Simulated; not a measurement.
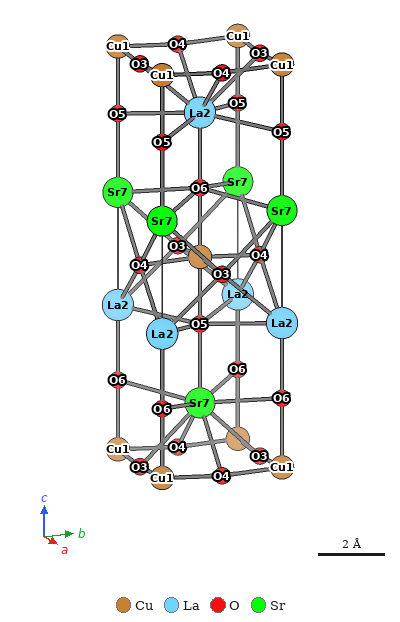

Fig. 1: The input geometry (ball-and-stick view of the cell 2 times as large as that of the calculation, set on its symmetry axes, seen slightly off an axis; atoms are numbered from 1 in the order of the input). An atom can appear more than once, as a periodic image.

## SrLaCuO$_{4}$: single-point calculation (part 1 of 2)

- system: SrLaCuO$_{4}$ (I4mm, 7 atoms in the cell)
- method: DFT PBEsol, scalar-relativistic, plane waves, PAW, spin-polarised

The structure derives from a Materials Project entry. Figures and captions count atoms from 1; the log counts them from 0 in places.

## Input file
```yaml
crystal:
  lattice:
    - [-1.94134116, 1.94134116, 6.30434391]
    - [1.94134116, -1.94134116, 6.30434391]
    - [1.94134116, 1.94134116, -6.30434391]
  atoms:
    - { symbol: Cu, position: [0.001915, 0.001915, 0.0], spin: 2.0 }
    - { symbol: La, position: [0.360233, 0.360233, 0.0] }
    - { symbol: O, position: [0.994443, 0.494443, 0.5] }
    - { symbol: O, position: [0.494443, 0.994443, 0.5] }
    - { symbol: O, position: [0.835497, 0.835497, 0.0] }
    - { symbol: O, position: [0.173851, 0.173851, 0.0] }
    - { symbol: Sr, position: [0.639618, 0.639618, 0.0] }
basis:
  ecutwfc: 420
kpoints:
  mp_grid: { grid: [6, 6, 6] }
hamiltonian:
  xc: pbesol
scf:
  occupations: { method: gaussian, width: 0.1 }
  lower_state_search: "off"
output:
  forces: true
  stress: true
  eigenvalues: true
  populations: true
magnetization:
  spin_polarized: true
```

Machine: 8 threads of Arm Neoverse V1, 24 GiB of memory available, shared host.

Launched with:
```bash
dft run input.yaml --threads 8 --pin off --max-ram 14336MiB --backend cpu --events-out ev --progress --plain --runs-dir out
```

## Log
```
basis.fft_grid_basis auto: the FFT boxes are laid along the combinations [[1, 0, 1], [0, 1, 1], [0, 0, 1]] of the cell's own vectors, 3.883, 3.883 and 6.876 Å long. The dense box has 27×27×48 points. Along the cell's own vectors, as sized, it would have 48×48×48, 3.16 times as many. Of the 8 symmetry operations that the crystal satisfies within crystal.symmetry.tolerance (time reversal apart; of a slab, those that keep its plane) the dense box along the cell's own vectors carries 8, and the one as laid loses 6 of those. basis.fft_grid_basis: typed keeps the cell's own vectors: state it where this run's energies or levels are differenced outside the engine with another run's, or held beside a run that keeps those vectors.
La: projections on atomic orbitals take those of the free atom [Kr 4d10] 4f0 5s2 5p6 5d1 6s2, of charge +0.00 (hamiltonian.pseudopotentials.projection_atoms); the dataset's partial waves leave at most 1.9e-5 of an orbital's norm unspanned inside its sphere
Engine: dft, aarch64-unknown-linux-gnu
Pseudopotentials: kind: paw
Pseudopotential: Cu, paw, valence charge 19, recommended cutoff 420 eV (normal), Cu.paw
Pseudopotential: La, paw, valence charge 11, recommended cutoff 420 eV (normal), La.paw
Pseudopotential: O, paw, valence charge 6, recommended cutoff 420 eV (normal), O.paw
Pseudopotential: Sr, paw, valence charge 10, recommended cutoff 420 eV (normal), Sr.paw
Functional definition: PBEsol
  exchange = pbesol_x
  correlation = pbesol_c
Crystal: 7 atoms, lattice volume = 95.039 Å³
Basis set: ecut = 420 eV, 1905 PW (Γ), FFT grids on a1+a3, a2+a3, a3, exchange–correlation on 54×54×96 points (8 copies of the dense FFT grid, shifted against one another)
Bands: 40, of which v1, the nominal top of the filled ones, is band 32 counted from 1 (31 counted from 0)
Symmetry: 8 space group operations
Space group: I4mm (ITA 107), of the structure as read, at distance tolerance 4.6e-5 Å
Magnetic group: BNS 107.227 (UNI 887), of the structure as read, at distance tolerance 4.6e-5 Å
k-points: 30 of 216 (time reversal used)
Non-local potential: Cu, projectors of the file, l = 0: 3, l = 1: 2, l = 2: 3, l = 3: 1
Non-local potential: La, projectors of the file, l = 0: 3, l = 1: 2, l = 2: 2, l = 3: 3
Non-local potential: O, projectors of the file, l = 0: 2, l = 1: 2, l = 2: 1
Non-local potential: Sr, projectors of the file, l = 0: 3, l = 1: 2, l = 2: 2
PAW form: soft (Blöchl's): semilocal exchange-correlation on the pseudo side does not see the compensation charge
PAW frozen core: Cu, regenerated for the run's functional, and the local potential with it (the file was generated under x = pbe(κ = 0.804, μ = 0.2195149727645171), c = pbe(β = 0.06672455060314922))
PAW frozen core: La, regenerated for the run's functional, and the local potential with it (the file was generated under x = pbe(κ = 0.804, μ = 0.2195149727645171), c = pbe(β = 0.06672455060314922))
PAW frozen core: O, regenerated for the run's functional, and the local potential with it (the file was generated under x = pbe(κ = 0.804, μ = 0.2195149727645171), c = pbe(β = 0.06672455060314922))
PAW frozen core: Sr, regenerated for the run's functional, and the local potential with it (the file was generated under x = pbe(κ = 0.804, μ = 0.2195149727645171), c = pbe(β = 0.06672455060314922))
PAW one-centre angular grid: Cu, 590 points (default); XC on 64 Gauss nodes
PAW one-centre angular grid: La, 590 points (default); XC on 64 Gauss nodes
PAW one-centre angular grid: O, 110 points (default); XC on 64 Gauss nodes
PAW one-centre angular grid: Sr, 110 points (default); XC on 64 Gauss nodes
Initial density: superposition of atomic densities (chi_scale 0.1, normalization cell, long waves kept (reshape's long-wave potential 0.09 eV rms))
Starting moments: Σ|m| = 2 μB on 1 of 7 sites
Initial wavefunctions: pseudopotential atomic-orbital guess
Functional: x = pbesol(κ = 0.804, μ = 0.12345679012345678), c = pbesol(β = 0.046)
SCF iter   1: F=—  HF=-18496.083237 eV  |F-HF|=—  |Δ(HF+E_count)|=         —  Δρ=2.22e-1 (↑1.58e-1 ↓2.22e-1)  dr2=1.68e2  dr2_m=9.66e-1  M=2.329 μB ∫|m|=2.929 μB  β_m=1.00  ethr=3.10e-3  ⟨swp⟩=7.1  Hψ=10061  notcnv=0
preconditioner: auto → Kerker (q_TF=auto, 2.554 Å⁻¹)  [metal: Δε(μ)=0.003 eV  Ē_g=9.689 eV  σ=0.100 eV  W_gap=0.02  n_scr=32 (ndim 8)  ℏωp=27.5 eV  f_vac=0.000  D(μ)=14.08/eV (n_scr^D=230)]
spin=Collinear: Kerker preconditioning applied to the charge; magnetization (m = ρ↑ − ρ↓) channel mixes plain (no charge-response kernel on spin).
SCF iter   2: F=—  HF=-18497.838909 eV  |F-HF|=—  |Δ(HF+E_count)|=    1.76e0  Δρ=2.24e-1 (↑4.78e-2 ↓2.24e-1)  dr2=2.30e1  dr2_m=1.35e1  M=0.455 μB ∫|m|=0.490 μB  β_m=0.30  ethr=3.10e-3  ⟨swp⟩=7.3  Hψ=8534  notcnv=0  defer=6
SCF iter   3: F=—  HF=-18491.771207 eV  |F-HF|=—  |Δ(HF+E_count)|=    6.07e0  Δρ=7.91e-2 (↑5.96e-2 ↓7.91e-2)  dr2=2.04e0  dr2_m=3.75e0  M=0.711 μB ∫|m|=0.760 μB  β_m=0.30  ethr=3.10e-3  ⟨swp⟩=3.7  Hψ=6307  notcnv=0  defer=172
SCF iter   4: F=—  HF=-18491.593841 eV  |F-HF|=—  |Δ(HF+E_count)|=   1.77e-1  Δρ=5.28e-2 (↑4.95e-2 ↓5.28e-2)  dr2=1.28e0  dr2_m=2.05e0  M=0.640 μB ∫|m|=0.690 μB  β_m=0.30  ethr=3.10e-3  ⟨swp⟩=3.6  Hψ=3448  notcnv=0  defer=179
SCF iter   5: F=—  HF=-18491.321151 eV  |F-HF|=—  |Δ(HF+E_count)|=   2.73e-1  Δρ=4.42e-2 (↑4.15e-2 ↓4.42e-2)  dr2=2.18e-1  dr2_m=1.55e0  M=0.445 μB ∫|m|=0.506 μB  β_m=0.30  ethr=2.00e-3  ⟨swp⟩=8.0  Hψ=8020  notcnv=0  defer=128
SCF iter   6: F=—  HF=-18491.368332 eV  |F-HF|=—  |Δ(HF+E_count)|=   4.72e-2  Δρ=3.49e-2 (↑3.26e-2 ↓3.49e-2)  dr2=6.34e-2  dr2_m=9.79e-1  M=0.344 μB ∫|m|=0.406 μB  β_m=0.30  ethr=3.41e-4  ⟨swp⟩=4.8  Hψ=4598  notcnv=0  defer=119
SCF iter   7: F=—  HF=-18491.409287 eV  |F-HF|=—  |Δ(HF+E_count)|=   4.10e-2  Δρ=2.93e-2 (↑2.53e-2 ↓2.93e-2)  dr2=3.43e-2  dr2_m=6.46e-1  M=0.251 μB ∫|m|=0.316 μB  β_m=0.30  ethr=9.90e-5  ⟨swp⟩=4.0  Hψ=4281  notcnv=0  defer=115
SCF iter   8: F=—  HF=-18491.430768 eV  |F-HF|=—  |Δ(HF+E_count)|=   2.15e-2  Δρ=2.26e-2 (↑2.26e-2 ↓2.04e-2)  dr2=1.27e-2  dr2_m=4.01e-1  M=0.194 μB ∫|m|=0.256 μB  β_m=0.30  ethr=5.36e-5  ⟨swp⟩=3.8  Hψ=4578  notcnv=0  defer=116
Mixer restart at iter 8: flushing history
spin-set hold released at iteration 8 (site moments contracting): the magnetisation degrees of freedom join the quasi-Newton model from the next iteration; the mixer history was flushed
SCF iter   9: F=—  HF=-18491.452858 eV  |F-HF|=—  |Δ(HF+E_count)|=   2.21e-2  Δρ=1.79e-2 (↑1.79e-2 ↓1.64e-2)  dr2=6.33e-3  dr2_m=2.55e-1  M=0.145 μB ∫|m|=0.206 μB  β_m=0.55  ethr=1.99e-5  ⟨swp⟩=2.5  Hψ=3119  notcnv=0  defer=113
SCF iter  10: F=—  HF=-18491.493808 eV  |F-HF|=—  |Δ(HF+E_count)|=   4.09e-2  Δρ=3.31e-3 (↑3.31e-3 ↓2.21e-3)  dr2=9.52e-3  dr2_m=4.35e-3  M=0.018 μB ∫|m|=0.047 μB  β_m=0.60  ethr=9.90e-6  ⟨swp⟩=3.0  Hψ=4724  notcnv=0  defer=110
SCF iter  11: F=—  HF=-18491.494426 eV  |F-HF|=—  |Δ(HF+E_count)|=   6.17e-4  Δρ=2.10e-3 (↑2.10e-3 ↓1.23e-3)  dr2=6.24e-3  dr2_m=4.57e-4  M=0.005 μB ∫|m|=0.022 μB  β_m=0.56  ethr=9.90e-6  ⟨swp⟩=2.0  Hψ=4352  notcnv=0  defer=110
SCF iter  12: F=—  HF=-18491.493837 eV  |F-HF|=—  |Δ(HF+E_count)|=   5.89e-4  Δρ=6.74e-4 (↑6.74e-4 ↓2.99e-4)  dr2=5.95e-4  dr2_m=1.45e-4  M=0.004 μB ∫|m|=0.017 μB  β_m=0.61  ethr=9.74e-6  ⟨swp⟩=2.2  Hψ=3852  notcnv=0  defer=108
SCF iter  13: F=—  HF=-18491.493876 eV  |F-HF|=—  |Δ(HF+E_count)|=   3.88e-5  Δρ=4.40e-4 (↑2.67e-4 ↓4.40e-4)  dr2=3.09e-4  dr2_m=6.49e-5  M=0.003 μB ∫|m|=0.010 μB  β_m=0.76  ethr=9.30e-7  ⟨swp⟩=2.0  Hψ=3724  notcnv=0  defer=108
SCF iter  14: F=—  HF=-18491.493883 eV  |F-HF|=—  |Δ(HF+E_count)|=   6.62e-6  Δρ=1.15e-4 (↑1.15e-4 ↓8.40e-5)  dr2=7.60e-5  dr2_m=2.33e-6  M=0.000 μB ∫|m|=0.002 μB  β_m=0.75  ethr=4.82e-7  ⟨swp⟩=2.0  Hψ=3317  notcnv=0  defer=108
SCF iter  15: F=—  HF=-18491.493857 eV  |F-HF|=—  |Δ(HF+E_count)|=   2.56e-5  Δρ=9.84e-5 (↑5.16e-5 ↓9.84e-5)  dr2=3.19e-5  dr2_m=7.84e-7  M=-0.000 μB ∫|m|=0.001 μB  β_m=0.88  ethr=1.19e-7  ⟨swp⟩=2.0  Hψ=3267  notcnv=0  defer=108
SCF iter  16: F=—  HF=-18491.493855 eV  |F-HF|=—  |Δ(HF+E_count)|=   2.46e-6  Δρ=7.54e-5 (↑7.54e-5 ↓6.97e-5)  dr2=2.56e-5  dr2_m=5.44e-8  M=0.000 μB ∫|m|=0.000 μB  β_m=0.77  ethr=4.99e-8  ⟨swp⟩=2.1  Hψ=3037  notcnv=0  defer=108
SCF iter  17: F=—  HF=-18491.493850 eV  |F-HF|=—  |Δ(HF+E_count)|=   4.47e-6  Δρ=3.29e-5 (↑3.08e-5 ↓3.29e-5)  dr2=3.68e-6  dr2_m=1.00e-7  M=-0.000 μB ∫|m|=0.000 μB  β_m=0.68  ethr=4.00e-8  ⟨swp⟩=2.0  Hψ=3058  notcnv=0  defer=108
SCF iter  18: F=—  HF=-18491.493850 eV  |F-HF|=—  |Δ(HF+E_count)|=   5.70e-7  Δρ=2.55e-5 (↑2.17e-5 ↓2.55e-5)  dr2=1.83e-6  dr2_m=4.98e-8  M=-0.000 μB ∫|m|=0.000 μB  β_m=0.84  ethr=5.75e-9  ⟨swp⟩=2.0  Hψ=3765  notcnv=0  defer=108
SCF iter  19: F=—  HF=-18491.493849 eV  |F-HF|=—  |Δ(HF+E_count)|=   9.23e-8  Δρ=1.65e-5 (↑1.65e-5 ↓8.91e-6)  dr2=7.09e-7  dr2_m=2.19e-8  M=-0.000 μB ∫|m|=0.000 μB  β_m=0.75  ethr=2.86e-9  ⟨swp⟩=2.0  Hψ=3220  notcnv=0  defer=108
iter 20 did not close the SCF: its close was put off for a magnetic moment that had not settled (scf_convergence_deferred on its scf_iter line)
SCF iter  20: F=-18491.493849 eV  HF=-18491.493849 eV  |F-HF|=1.45e-8  |Δ(HF+E_count)|=   1.29e-7  Δρ=3.30e-6 (↑1.06e-6 ↓3.30e-6)  dr2=1.91e-8  dr2_m=2.67e-9  M=-0.000 μB ∫|m|=0.000 μB  β_m=0.78  ethr=1.56e-10  ⟨swp⟩=12.0  Hψ=14176  notcnv=0
iter 21 did not close the SCF: its close was put off for a magnetic moment that had not settled (scf_convergence_deferred on its scf_iter line)
SCF iter  21: F=-18491.493849 eV  HF=-18491.493849 eV  |F-HF|=3.48e-9  |Δ(HF+E_count)|=   3.53e-9  Δρ=1.35e-6 (↑1.35e-6 ↓6.49e-7)  dr2=4.30e-9  dr2_m=4.58e-10  M=-0.000 μB ∫|m|=0.000 μB  β_m=0.89  ethr=2.98e-11  ⟨swp⟩=1.9  Hψ=7016  notcnv=0
SCF iter  22: F=-18491.493849 eV  HF=-18491.493849 eV  |F-HF|=2.92e-9  |Δ(HF+E_count)|=  7.28e-12  Δρ=1.05e-6 (↑1.05e-6 ↓7.22e-7)  dr2=2.80e-9  dr2_m=3.79e-11  M=0.000 μB ∫|m|=0.000 μB  ethr=6.73e-12  ⟨swp⟩=1.9  Hψ=6190  notcnv=0
WARN: the starting moments were not kept: the SCF closed with an absolute magnetisation of 4.9e-6 μB, where they sum to 2 μB in size (1 site). That is at most 0.1 of that sum. Measured as dr2_m measures the in/out step, that magnetisation stands 1.0e-11 eV from none, at or under the dr2_threshold of 1.0e-7 eV: it is no larger than a step whose dr2_m would equal this threshold. The system may hold no moment; this SCF shows only that its start led to no more than that. To try another start: raise the starting moments (crystal.atoms[].spin, magnetization.per_species, magnetization.initial_magnetization, or on a non-collinear deck that types none of these the spinor_matrix: blocks that start its atoms; where the total moment is fixed, keep their sum and leave initial_magnetization as it is; typed ones take the place of any that the run laid by itself, positive ones on a crystal's lanthanoids without a Hubbard term where scf.initial_density.shell_occupations: [] is typed) or, if the notice of its spin-set hold's release reads "site moments contracting" or "site moments show no strong build", lengthen the hold (scf.mixing.spin_hold: { on: { confirm: 4 } }). Each may lead to a state that holds a moment. A second SCF, from the converged charge density, with the starting moments and any scf.initial_density.shell_occupations laid on it anew, would have followed, and was not run: the deck does not ask for one (magnetization.retry_lost_moments is false, the default). To let it run, set magnetization.retry_lost_moments: true and run the deck again, where that key's refused combinations let it; where memory then withholds it, that run's warning says so.
SCF 1 converged in 22 iterations: F = -18491.493849 eV  dr2 = 2.80e-9
  greatest PAW one-centre occupation: 1.000 electrons in one spin orbital (limit 2), on the Cu atom at site 0 (counted from 0), in its partial waves of l = 0
```

Cost: the PBEsol single point behind this (7 atoms in its input) took 9.8 s on 8 threads of Arm Neoverse V1. The machine was shared, so the time is rough. The program was a development build.
